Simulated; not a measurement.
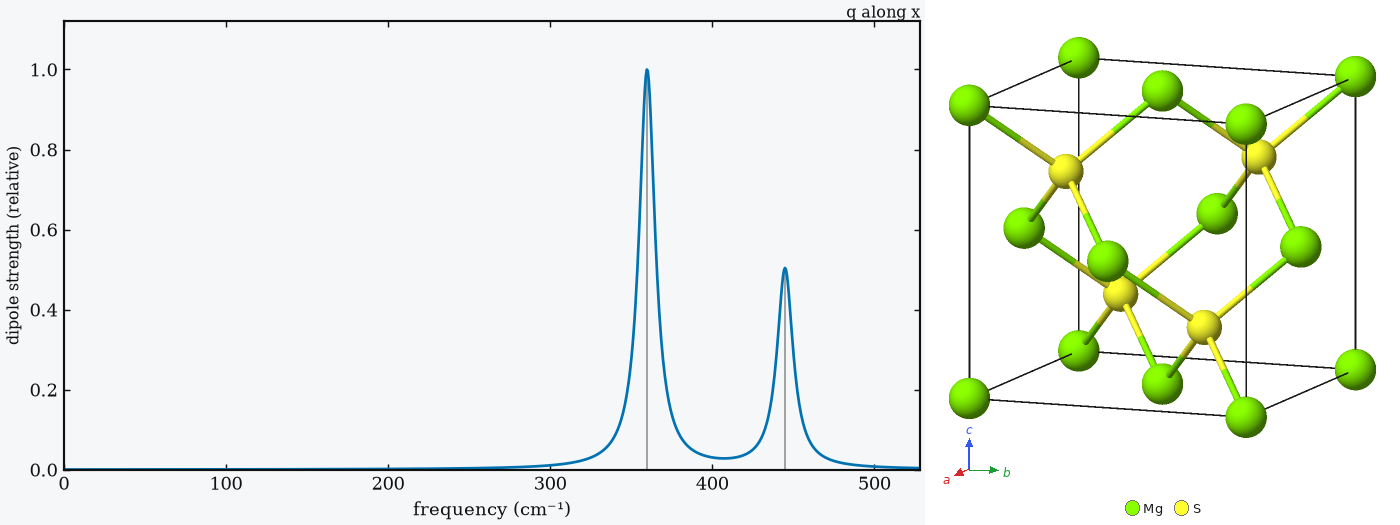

The plot gives the computed polar optical modes, transverse and longitudinal, approaching the zone centre along x for MgS, space group F-43m (No. 216). Lines are broadened by Lorentzians of 12 cm⁻¹ full width; the spectrum is scaled to its strongest line. The conventional cell is drawn beside the plot.

Structure:
```
CELL_PARAMETERS angstrom
0.00000 2.76856 2.76856
2.76856 0.00000 2.76856
2.76856 2.76856 0.00000
ATOMIC_POSITIONS crystal
Mg 0.00000 0.00000 0.00000
S 0.75000 0.75000 0.75000
```

How it was computed, with an electronic-structure code: optical phonons of an insulator on the approach to the zone centre along x, y and z with the field of polar modes, imaginary frequencies are negative; plane waves with PAW datasets. Level: LDA, no spin polarisation.

```
    setting   value
wave cutoff  420 eV
     k mesh   8×8×8
occupations   fixed
   pressure   2 GPa
```

Which of the stronger lines are transverse and which longitudinal?

The transverse (TO, twofold) lines lie at 359.8 and the longitudinal (LO) ones at 444.9 cm⁻¹, the same along x, y and z by the cubic symmetry.

The computed values:

```json
{"at": "x", "frequency (cm⁻¹)": "359.8", "degeneracy": "2", "dipole strength ((D/Å)²/amu)": "11.5"}
{"at": "x", "frequency (cm⁻¹)": "444.9", "degeneracy": "1", "dipole strength ((D/Å)²/amu)": "5.73"}
```

The LDA phonon run behind this took 65 s of wall time on one thread (processor not recorded). Launch command: `dft run input.yaml --threads 1 --pin off --max-ram 1228MiB --backend cpu --events-out ev --progress --plain --runs-dir out`. The program was a development build.
